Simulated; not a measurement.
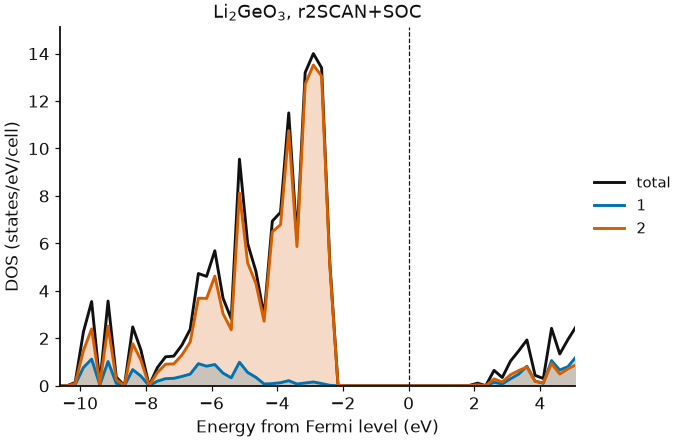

Density of states. Energies are counted from the Fermi level. The partial curves are projected on Löwdin-orthogonalised atomic shells.

System: Li2GeO3, space group Cmc2_1 (No. 36), 12 atoms in the cell.

Level of theory: DFT with r2SCAN, PAW plane waves, spin-orbit coupling, 4×4×4 k mesh, 500 eV cutoff.

Q: The numbered curves are projections. Which is which? The candidates: Ge, O.

A: 1 is Ge; 2 is O.

Q: Is there a gap at the Fermi level, and how wide?

A: There is a gap; over the k points computed it is 4.45 eV.

Cost: the run behind this (12 atoms in its input) needed 3.8 min on 4 threads (processor not recorded). The program was a development build.
